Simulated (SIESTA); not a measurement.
# KTaO₃: 7 runs along one coordinate

System: KTaO₃ (5 atoms in the cell).
Method: Kohn-Sham DFT of a periodic cell, PBE, PseudoDojo 0.4 standard, converted to PSML, no spin polarisation (SIESTA 5.4.2).

The 7 runs differ only in the geometry, by an even scaling of the cell at fixed fractional positions. The structure derives from an entry of the Crystallography Open Database.

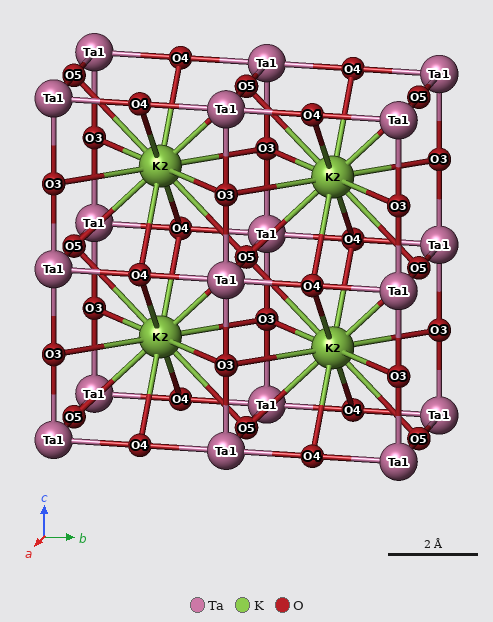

Figure 1. The structure of run 4 (ball-and-stick view of the cell of the calculation, repeated 1 × 2 × 2, seen slightly off an axis; atoms are numbered from 1 in the order of the input). An atom can appear more than once, as a periodic image.

### Input of run 4
```
SystemName                      KTaO3
SystemLabel                     KTaO3
NumberOfSpecies                 3
NumberOfAtoms                   5
%block ChemicalSpeciesLabel
  1  73 Ta
  2  19 K
  3   8 O
%endblock ChemicalSpeciesLabel

LatticeConstant                 1.0 Ang
%block LatticeVectors
     3.9883000000     0.0000000000     0.0000000000
     0.0000000000     3.9883000000     0.0000000000
     0.0000000000     0.0000000000     3.9883000000
%endblock LatticeVectors
AtomicCoordinatesFormat         Fractional
%block AtomicCoordinatesAndAtomicSpecies
     0.0000000000     0.0000000000     0.0000000000  1  Ta
     0.5000000000     0.5000000000     0.5000000000  2  K
     0.0000000000     0.0000000000     0.5000000000  3  O
     0.0000000000     0.5000000000     0.0000000000  3  O
     0.5000000000     0.0000000000     0.0000000000  3  O
%endblock AtomicCoordinatesAndAtomicSpecies

%block kgrid.MonkhorstPack
    7   0   0  0.0
    0   7   0  0.0
    0   0   7  0.0
%endblock kgrid.MonkhorstPack
XC.Functional                   GGA
XC.Authors                      PBE
PAO.BasisSize                   DZP
PAO.EnergyShift                 0.003 Ry
Mesh.Cutoff                     800 Ry
OccupationFunction              FD
ElectronicTemperature           0.05 eV
MaxSCFIterations                120
SCF.MustConverge                false
SCF.Mixer.Method                Pulay
SCF.Mixer.Weight                0.25
SCF.Mixer.History               8
SCF.DM.Tolerance                5.0e-05
SCF.H.Tolerance                 1.0e-03 eV
WriteForces                     true
Charge.Mulliken                 end
Charge.Hirshfeld                end
Charge.Voronoi                  end
SaveRho                         true
SaveElectrostaticPotential      true
%block PAO.Basis
  Ta 5
  n=5 0 2
    3.138 0.000
  n=6 0 2
    7.733 0.000
  n=5 1 2
    3.782 0.000
  n=6 1 1
    7.733
  n=5 2 2
    7.181 0.000
  K 5
  n=3 0 2
    3.889 0.000
  n=4 0 2
    9.500 0.000
  n=3 1 2
    4.612 0.000
  n=4 1 1
    9.500
  n=3 2 1
    7.000
%endblock PAO.Basis
```

Command:
```bash
siesta < KTaO3.fdf > KTaO3.out 2>&1
```

Run 6 has the same physical settings and fractional positions; its lattice vectors (Å) are:
```
   4.040784    0.000000    0.000000
   0.000000    4.040784    0.000000
   0.000000    0.000000    4.040784
```

### Results, with one run withheld

```csv
run,volume per atom (Å³),"free energy per atom, from the lowest run given (meV)",pressure (GPa),gap on the mesh (eV)
1,11.927,82.60,23.31,2.14
2,12.180,50.21,17.65,2.10
3,12.434,26.42,12.58,2.06
4,12.688,10.16,8.03,2.02
5,12.942,0.80,3.92,1.98
6,13.196,?,?,?
7,13.449,0.00,−3.18,1.90
```

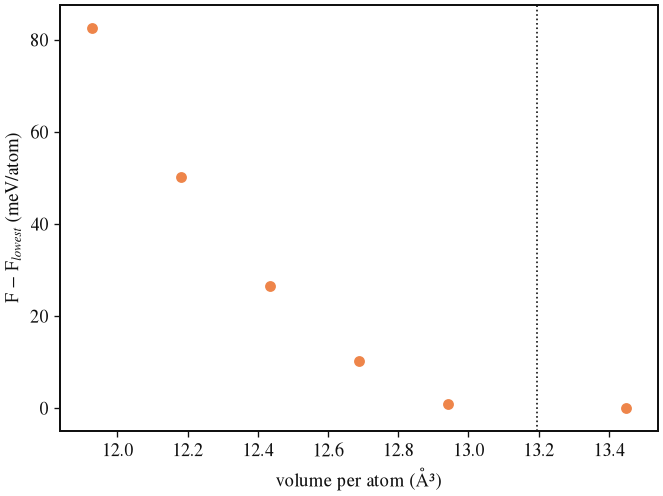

Figure 2. Free energy per atom of the runs given; the dotted line marks run 6.

Fit the runs given and predict run 6.

A cubic polynomial in V^(−2/3) (the Birch–Murnaghan form), fitted to the 6 runs given, misses them by at most 0.05 meV per atom. With x = V^(−2/3) − 0.18481 Å⁻², it reads F = 15.756 + 6214.2 x + 5.3865e+05 x² + 9.5702e+05 x³ (meV per atom). At run 6 it gives −2.35 meV per atom, and the run itself gives −2.42. The slope of the fit gives a pressure −dF/dV of 0.19 GPa there, and the run prints 0.20 GPa. The fit has its minimum at 13.210 Å³ per atom, where V d²F/dV² gives 180 GPa: the bulk modulus at this level, since symmetry fixes the shape and the positions. The gap on the mesh goes, without turning, from 2.14 eV in run 1 to 1.90 eV in run 7; run 6 has 1.94 eV. These are gaps of this functional on this mesh, which can miss the band edges; they aren't the measured gap.

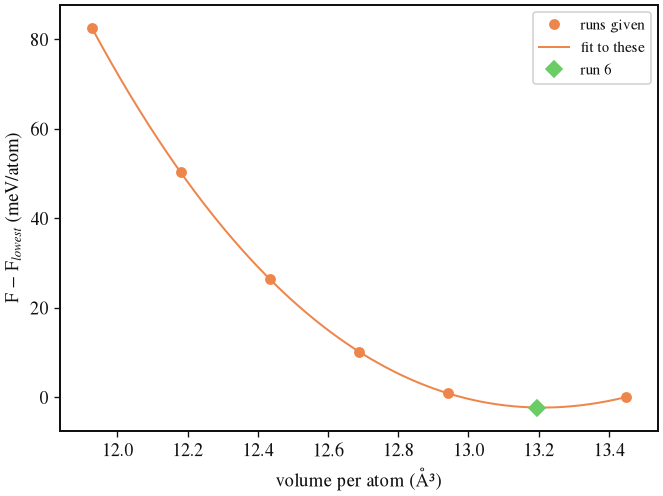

Figure 3. The fit and the withheld run.

### Some lines of the output (run 6)
```
[...]
outcell: Cell volume (Ang**3)        :     65.9776
stepf: Fermi-Dirac step function
siesta: Etot    =     -3929.982025
siesta: FreeEng =     -3929.982025
        iscf     Eharris(eV)        E_KS(eV)     FreeEng(eV)     dDmax    Ef(eV) dHmax(eV)
siesta: E_KS(eV) =            -3944.6304
siesta: E_KS - E_eggbox =     -3944.6304
siesta: Etot    =     -3944.630447
siesta: FreeEng =     -3944.630447
siesta:         Fermi =      -6.414876
siesta: Cell volume =         65.977643 Ang**3
    Orbital volume contribution        =           4.189151 eV
```

Notes: Points of doubt noted for this run: mulliken charges mean little with such far-reaching orbitals. Spin–orbit coupling is left out, which matters for Ta. With a small basis of atomic orbitals these values can differ much from converged plane-wave results.

Cost: 7 timed runs behind this (PBE single point; inputs of 5 atoms) needed 2.1 to 2.3 min of wall time each (median 2.2 min), on one thread of Arm Neoverse V1. The hosts were shared, so the times are rough.
